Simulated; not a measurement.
Consider Al₂O₃.

Input file:

```
crystal:
  lattice:
    - [1.5143926134, 0.8893488849, 5.780028507]
    - [-1.4883877724, 0.8443071791, 5.780028507]
    - [-0.026004841, -1.7336560641, 5.780028507]
  atoms:
    - { symbol: Al, position: [0.8069506708, 0.8069506708, 0.8069506708] }
    - { symbol: Al, position: [0.3066814008, 0.3066814008, 0.3066814008] }
    - { symbol: O, position: [0.9719496606, 0.9719496606, 0.9719496606] }
    - { symbol: O, position: [0.4178672343, 0.4178672343, 0.4178672343] }
    - { symbol: O, position: [0.1935500134, 0.1935500134, 0.1935500134] }
basis:
  ecutwfc: 500
kpoints:
  mp_grid: { grid: [12, 12, 12] }
hamiltonian:
  xc: r2scan
scf:
  occupations: { method: gaussian, width: 0.05 }
output:
  forces: true
  stress: true
  eigenvalues: true
  write_density: true
  write_potential: true
  elf: true
  volumetric_format: npy
```

Launched as:

```sh
dft run input.yaml --threads 1 --pin off --max-ram 2560MiB --backend cpu --events-out ev --progress --plain --runs-dir out
```

Below, planes, directions and counts refer to the conventional cell (a = 2.96 Å, b = 3.00 Å, c = 6.03 Å, α = 75.83°, β = 75.90°, γ = 61.29°).

Space group P1; a structure from a database of computed crystals, not necessarily the ambient phase; changed on purpose from its base cell (strain +0.0300 x Voigt [0, 0, 0, 0, 0, 1], atoms carried along); not relaxed (largest force 0.8 eV/Å).

Method: DFT r2SCAN, scalar-relativistic, plane waves, PAW.

Predict the valence pseudo-density and electron localisation function between the atoms.

Answer. Al–O (1.71 Å): ρ at the midpoint is about 0.85 e/Å³; the ELF peaks at about 0.85 in the valence shell of O, 0.7 Å from its nucleus, and is about 0.85 at the midpoint.
Al–O (1.93 Å): ρ is about 0.57 e/Å³ halfway; the ELF peaks at about 0.90 in the valence shell of O, 0.7 Å from its nucleus, and is about 0.80 at the midpoint.
Al–O (1.97 Å): ρ is about 0.53 e/Å³ halfway; the ELF peaks at about 0.85 in the valence shell of O, 0.7 Å from its nucleus, and is about 0.80 at the midpoint.

Does the calculation make it a metal, or give it a gap?

Answer. It is gapped, with a Kohn–Sham gap of 5.1 eV at the computed k-points (the band edges may lie off the mesh, which would make the gap smaller).

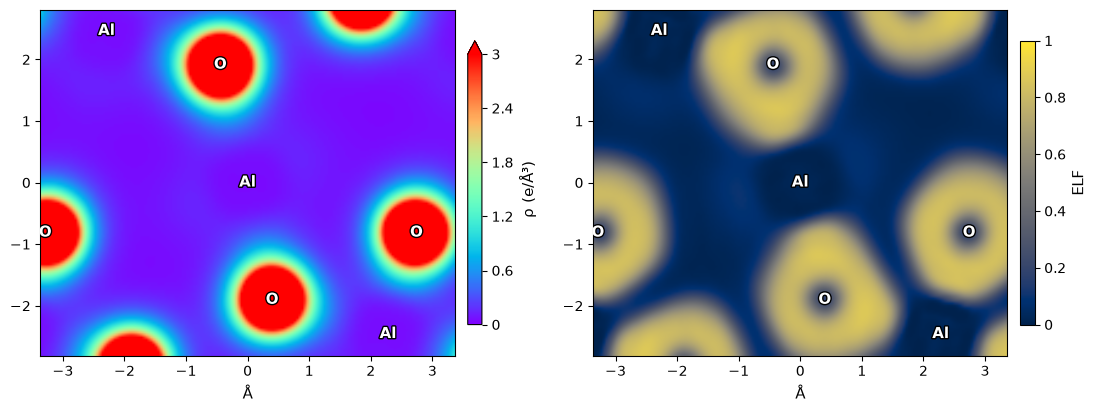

Computed valence pseudo-density and electron localisation function on the (11̄0) plane of the conventional cell, in this order. 

In a PAW calculation such maps are meaningful between the atoms, not at the nuclei.

Time and hardware: the r2SCAN single point behind this (5 atoms in its input) took 3.2 min of wall time on one thread of Intel Xeon at 2.7 GHz, with a peak memory of 1.2 GiB. The host was shared, so the time is rough. The program was a development build.
